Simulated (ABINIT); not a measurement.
## HfS2: single-point calculation

System: HfS2 (P-3m1, 3 atoms in the cell).
Method: Kohn-Sham DFT of a periodic cell, PBE, PseudoDojo NC SR PBE v0.4.1 standard, no spin polarisation (ABINIT 10.8.3).

The structure derives from a Materials Project entry.

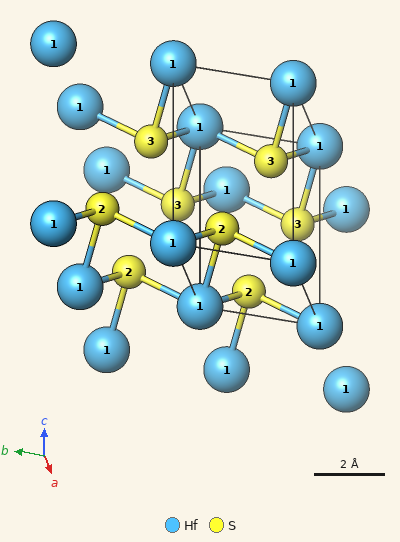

The structure as given in the input (ball-and-stick view of the cell of the calculation, repeated 2 × 2 × 1, seen at an oblique angle; atoms are numbered from 1 in the order of the input).

### Results in brief

- outcome: converged
- space group (tolerance 0.01 Å): P-3m1 (164)
- electrons treated: 24
- free energy: −2140.4555 eV
- Fermi energy: 5.133 eV
- gap on the k-point mesh: 1.22 eV
- pressure: 1.71 GPa
- largest force (length of the vector): 0.197 eV/Å
- hardware: 1 thread of Arm Neoverse V1, 24 GiB of memory available, shared host
- wall time: 4.8 min
- peak memory: 0.19 GiB

Spin–orbit coupling is left out, which matters for Hf.

### The input
```
# Pseudopotentials
pp_dirpath "./"
pseudos "Hf.upf, S.upf"

# Structure
acell 3*1.0 Angstrom
rprim
     3.6396641800     0.0000000000     0.0000000000
    -1.8198320900     3.1520416411     0.0000000000
     0.0000000000     0.0000000000     6.0555624700
ntypat 2
znucl 72 16
natom 3
typat 1 2 2
xred
     0.0000000000     0.0000000000     0.0000000000
     0.3333333333     0.6666666667     0.2360479500
     0.6666666667     0.3333333333     0.7639520500

# Plane-wave basis
ecut 29.0

# k points
kptopt 1
ngkpt 12 12 8
nshiftk 1
shiftk 0.0 0.0 0.0

# Exchange and correlation
ixc 11

# Bands and occupations
nband 16
occopt 7
tsmear 0.1 eV

# SCF cycle
nstep 100
tolvrs 1.0e-10

# Output
iomode 3
prtwf 0
prtden 0
prteig 0
prtebands 0
enunit 1
```

Launched with:
```bash
abinit run.abi > log 2>&1
```

### What the program printed
```
.Version 10.8.3 of ABINIT
 Symmetries : space group P-3 m 1 (#164); Bravais hP (primitive hexag.)
================================================================================
 Values of the parameters that define the memory need of the present run
     intxc =       0    ionmov =       0      iscf =       7    lmnmax =       8
     lnmax =       8     mgfft =      60  mpssoang =       4    mqgrid =    3001
     natom =       3  nloc_mem =       1    nspden =       1   nspinor =       1
    nsppol =       1      nsym =      12    n1xccc =    2501    ntypat =       2
    occopt =       7   xclevel =       2
       mpw =        3544          nfft =       77760          nkpt =         131
================================================================================
================================================================================

--------------------------------------------------------------------------------
------------- Echo of variables that govern the present computation ------------
--------------------------------------------------------------------------------
 -outvars: echo values of preprocessed input variables --------
            acell      1.8897261259E+00  1.8897261259E+00  1.8897261259E+00 Bohr
              amu      1.78490000E+02  3.20660000E+01
             ecut      2.90000000E+01 Hartree
           enunit           1
                       outvar_i_n : Printing only first  50 k-points.
              ixc          11
                       outvar_i_n : Printing only first  50 k-points.
         kptrlatt       12    0    0      0   12    0      0    0    8
          kptrlen      8.25356219E+01
            natom           3
            nband          16
            ngfft          36      36      60
             nkpt         131
            nstep         100
             nsym          12
           ntypat           2
                       prtocc : prtvol=0, do not print more k-points.
           occopt           7
           prtden           0
        prtebands           0
           prteig           0
            prtwf           0
            rprim      3.6396641800E+00  0.0000000000E+00  0.0000000000E+00
                      -1.8198320900E+00  3.1520416411E+00  0.0000000000E+00
                       0.0000000000E+00  0.0000000000E+00  6.0555624700E+00
          spgroup         164
           tolvrs      1.00000000E-10
           tsmear      3.67493222E-03 Hartree
            typat      1  2  2
                       outvars : Printing only first  50 k-points.
           xangst      0.0000000000E+00  0.0000000000E+00  0.0000000000E+00
                      -4.5901713174E-16  2.1013610941E+00  1.4294031071E+00
                       1.8198320900E+00  1.0506805470E+00  4.6261593629E+00
            xcart      0.0000000000E+00  0.0000000000E+00  0.0000000000E+00
                      -8.6741666610E-16  3.9709969594E+00  2.7011803960E+00
                       3.4389842452E+00  1.9854984797E+00  8.7421742106E+00
             xred      0.0000000000E+00  0.0000000000E+00  0.0000000000E+00
                       3.3333333333E-01  6.6666666667E-01  2.3604795000E-01
                       6.6666666667E-01  3.3333333333E-01  7.6395205000E-01
            znucl       72.00000   16.00000

================================================================================

 chkinp: Checking input parameters for consistency.

================================================================================
== DATASET  1 ==================================================================

--- !DatasetInfo
iteration_state: {dtset: 1, }
dimensions: {natom: 3, nkpt: 131, mband: 16, nsppol: 1, nspinor: 1, nspden: 1, mpw: 3544, }
cutoff_energies: {ecut:  29.0, pawecutdg:  -1.0, }
electrons: {nelect:   2.40000000E+01, charge:   0.00000000E+00, occopt:   7.00000000E+00, tsmear:   3.67493222E-03, }
meta: {optdriver: 0, ionmov: 0, optcell: 0, iscf: 7, paral_kgb: 0, }
...

 Exchange-correlation functional for the present dataset will be:
  GGA: Perdew-Burke-Ernzerhof functional - ixc=11
  J.P.Perdew, K.Burke, M.Ernzerhof, PRL 77, 3865 (1996)

 Real(R)+Recip(G) space primitive vectors, cartesian coordinates (Bohr,Bohr^-1):
 R(1)=  6.8779685  0.0000000  0.0000000  G(1)=  0.1453918  0.0839420  0.0000000
 R(2)= -3.4389842  5.9564954  0.0000000  G(2)=  0.0000000  0.1678840  0.0000000
 R(3)=  0.0000000  0.0000000 11.4433546  G(3)=  0.0000000  0.0000000  0.0873870
 Unit cell volume ucvol=  4.6881808E+02 bohr^3
 Angles (23,13,12)=  9.00000000E+01  9.00000000E+01  1.20000000E+02 degrees

 getcut: wavevector=  0.0000  0.0000  0.0000  ngfft=  36  36  60
         ecut(hartree)=     29.000   => boxcut(ratio)=   2.15913

--- Pseudopotential description ------------------------------------------------
- pspini: atom type   1  psp file is ./Hf.upf
12 -101130 3 -1 1656                          pspcod,pspxc,lmax,lloc,mmax
     nproj     2     2     2     2

- pspini: atom type   2  psp file is ./S.upf
12 -101130 2 -1 1146                          pspcod,pspxc,lmax,lloc,mmax
     nproj     2     2     2     0

   9.59537354E+02                                ecore*ucvol(ha*bohr**3)
--------------------------------------------------------------------------------

================================================================================

--- !BeginCycle
iteration_state: {dtset: 1, }
solver: {iscf: 7, nstep: 100, nline: 4, wfoptalg: 0, }
tolerances: {tolvrs: 1.00E-10, }
...

     iter   Etot(hartree)      deltaE(h)  residm     vres2
 ETOT  1  -78.583297543598    -7.858E+01 5.970E-02 2.412E+02
 ETOT  2  -78.627097453199    -4.380E-02 1.988E-02 2.473E+02
 ETOT  3  -78.660058744150    -3.296E-02 9.905E-03 1.693E+00
 ETOT  4  -78.660278190571    -2.194E-04 3.487E-03 1.214E-01
 ETOT  5  -78.660287984649    -9.794E-06 4.147E-03 5.947E-03
 ETOT  6  -78.660288221790    -2.371E-07 1.695E-03 1.558E-03
 ETOT  7  -78.660288300338    -7.855E-08 1.950E-03 4.243E-05
 ETOT  8  -78.660288301943    -1.605E-09 1.091E-03 2.209E-06
 ETOT  9  -78.660288302046    -1.029E-10 1.144E-03 4.450E-08
 ETOT 10  -78.660288302047    -7.674E-13 1.845E-03 3.301E-10
 ETOT 11  -78.660288302049    -2.089E-12 1.570E-03 1.799E-11

 At SCF step   11       vres2   =  1.80E-11 < tolvrs=  1.00E-10 =>converged.

 Cartesian components of stress tensor (hartree/bohr^3)
  sigma(1 1)= -4.84192313E-05  sigma(3 2)=  0.00000000E+00
  sigma(2 2)= -4.84192312E-05  sigma(3 1)=  0.00000000E+00
  sigma(3 3)= -7.78803904E-05  sigma(2 1)=  0.00000000E+00

--- !ResultsGS
iteration_state: {dtset: 1, }
comment   : Summary of ground state results
lattice_vectors:
- [  6.8779685,   0.0000000,   0.0000000, ]
- [ -3.4389842,   5.9564954,   0.0000000, ]
- [  0.0000000,   0.0000000,  11.4433546, ]
lattice_lengths: [   6.87797,    6.87797,   11.44335, ]
lattice_angles: [ 90.000,  90.000, 120.000, ] # degrees, (23, 13, 12)
lattice_volume:   4.6881808E+02
convergence: {deltae: -2.089E-12, res2:  1.799E-11, residm:  1.570E-03, diffor: null, }
etotal    :  -7.86602883E+01
entropy   :   0.00000000E+00
fermie    :   1.88645895E-01
cartesian_stress_tensor: # hartree/bohr^3
- [ -4.84192313E-05,   0.00000000E+00,   0.00000000E+00, ]
- [  0.00000000E+00,  -4.84192312E-05,   0.00000000E+00, ]
- [  0.00000000E+00,   0.00000000E+00,  -7.78803904E-05, ]
pressure_GPa:   1.7135E+00
xred      :
- [  0.0000E+00,   0.0000E+00,   0.0000E+00, Hf]
- [  3.3333E-01,   6.6667E-01,   2.3605E-01,  S]
- [  6.6667E-01,   3.3333E-01,   7.6395E-01,  S]
cartesian_forces: # hartree/bohr
- [  1.56595380E-28,   1.50683975E-28,  -0.00000000E+00, ]
- [ -7.82976900E-29,   1.05478782E-28,   3.83755266E-03, ]
- [ -7.82976900E-29,  -2.56162757E-28,  -3.83755266E-03, ]
force_length_stats: {min:   2.17319519E-28, max:   3.83755266E-03, mean:   2.55836844E-03, }
...

 Integrated electronic density in atomic spheres:
 ------------------------------------------------
 Atom  Sphere_radius  Integrated_density
    1        2.00000          8.33025898
    2        2.00000          3.94725443
    3        2.00000          3.94725443
================================================================================

 ----iterations are completed or convergence reached----

 Mean square residual over all n,k,spin=   33.412E-07; max=  15.699E-04
 reduced coordinates (array xred) for    3 atoms
       0.000000000000      0.000000000000      0.000000000000
       0.333333333333      0.666666666667      0.236047950000
       0.666666666667      0.333333333333      0.763952050000
 rms dE/dt=  2.0701E-02; max dE/dt=  4.3914E-02; dE/dt below (all hartree)
    1       0.000000000000      0.000000000000      0.000000000000
    2       0.000000000000     -0.000000000000     -0.043914475913
    3       0.000000000000      0.000000000000      0.043914475913

 cartesian coordinates (angstrom) at end:
    1      0.00000000000000     0.00000000000000     0.00000000000000
    2     -0.00000000000000     2.10136109406667     1.42940310714044
    3      1.81983209000000     1.05068054703333     4.62615936285956

 cartesian forces (hartree/bohr) at end:
    1      0.00000000000000     0.00000000000000    -0.00000000000000
    2     -0.00000000000000     0.00000000000000     0.00383755266027
    3     -0.00000000000000    -0.00000000000000    -0.00383755266027
 frms,max,avg= 1.8090397E-03 3.8375527E-03   0.000E+00  0.000E+00  0.000E+00 h/b

 cartesian forces (eV/Angstrom) at end:
    1      0.00000000000000     0.00000000000000    -0.00000000000000
    2     -0.00000000000000     0.00000000000000     0.19733489197402
    3     -0.00000000000000    -0.00000000000000    -0.19733489197402
 frms,max,avg= 9.3024560E-02 1.9733489E-01   0.000E+00  0.000E+00  0.000E+00 e/A
 length scales=  1.889726125908  1.889726125908  1.889726125908 bohr
              =  1.000000000000  1.000000000000  1.000000000000 angstroms
 Fermi (or HOMO) energy (eV) =   5.13332   Average Vxc (eV)=  -9.61944
 Eigenvalues (   eV  ) for nkpt= 131  k points:
 kpt#   1, nband= 16, wtk=  0.00087, kpt=  0.0000  0.0000  0.0000 (reduced coord)
 -57.59575  -26.24106  -26.13246  -26.13246   -8.59251   -6.93885   -0.13697    1.64909
   1.64909    4.33362    4.35648    4.35648    6.44492    6.44492    7.12693    9.93203
 prteigrs : prtvol=0 or 1, do not print more k-points.

--- !EnergyTerms
iteration_state     : {dtset: 1, }
comment             : Components of total free energy in Hartree
kinetic             :  2.21190671498262E+01
hartree             :  1.85248294087544E+01
xc                  : -2.06272907232334E+01
Ewald energy        : -4.65583702050105E+01
psp_core            :  2.04671576429059E+00
local_psp           : -5.99423810162637E+01
non_local_psp       :  5.77714131958764E+00
internal            : -7.86602883020488E+01
'-kT*entropy'       : -1.74500518829958E-15
total_energy        : -7.86602883020488E+01
total_energy_eV     : -2.14045548720727E+03
band_energy         : -1.02171146532529E+01
...

 Cartesian components of stress tensor (hartree/bohr^3)
  sigma(1 1)= -4.84192313E-05  sigma(3 2)=  0.00000000E+00
  sigma(2 2)= -4.84192312E-05  sigma(3 1)=  0.00000000E+00
  sigma(3 3)= -7.78803904E-05  sigma(2 1)=  0.00000000E+00

-Cartesian components of stress tensor (GPa)         [Pressure=  1.7135E+00 GPa]
- sigma(1 1)= -1.42454297E+00  sigma(3 2)=  0.00000000E+00
- sigma(2 2)= -1.42454296E+00  sigma(3 1)=  0.00000000E+00
- sigma(3 3)= -2.29132019E+00  sigma(2 1)=  0.00000000E+00

== END DATASET(S) ==============================================================
================================================================================

 -outvars: echo values of variables after computation  --------
            acell      1.8897261259E+00  1.8897261259E+00  1.8897261259E+00 Bohr
           etotal     -7.8660288302E+01
            fcart      1.5659537998E-28  1.5068397464E-28 -0.0000000000E+00
                      -7.8297689990E-29  1.0547878225E-28  3.8375526603E-03
                      -7.8297689990E-29 -2.5616275689E-28 -3.8375526603E-03
            rprim      3.6396641800E+00  0.0000000000E+00  0.0000000000E+00
                      -1.8198320900E+00  3.1520416411E+00  0.0000000000E+00
                       0.0000000000E+00  0.0000000000E+00  6.0555624700E+00
           strten     -4.8419231290E-05 -4.8419231224E-05 -7.7880390430E-05
                       0.0000000000E+00  0.0000000000E+00  0.0000000000E+00
           xangst      0.0000000000E+00  0.0000000000E+00  0.0000000000E+00
                      -4.5901713174E-16  2.1013610941E+00  1.4294031071E+00
                       1.8198320900E+00  1.0506805470E+00  4.6261593629E+00
             xred      0.0000000000E+00  0.0000000000E+00  0.0000000000E+00
                       3.3333333333E-01  6.6666666667E-01  2.3604795000E-01
                       6.6666666667E-01  3.3333333333E-01  7.6395205000E-01
 Calculation completed.
```

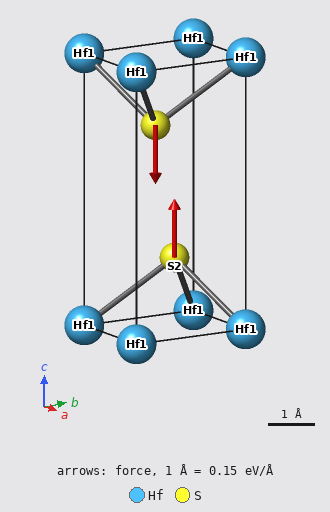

Forces on the atoms as red arrows (ball-and-stick view of the cell of the calculation, seen slightly off an axis; atoms are numbered from 1 in the order of the input). The largest act on S2, S3 (0.20 eV/Å). The geometry is not a stationary point of this energy.
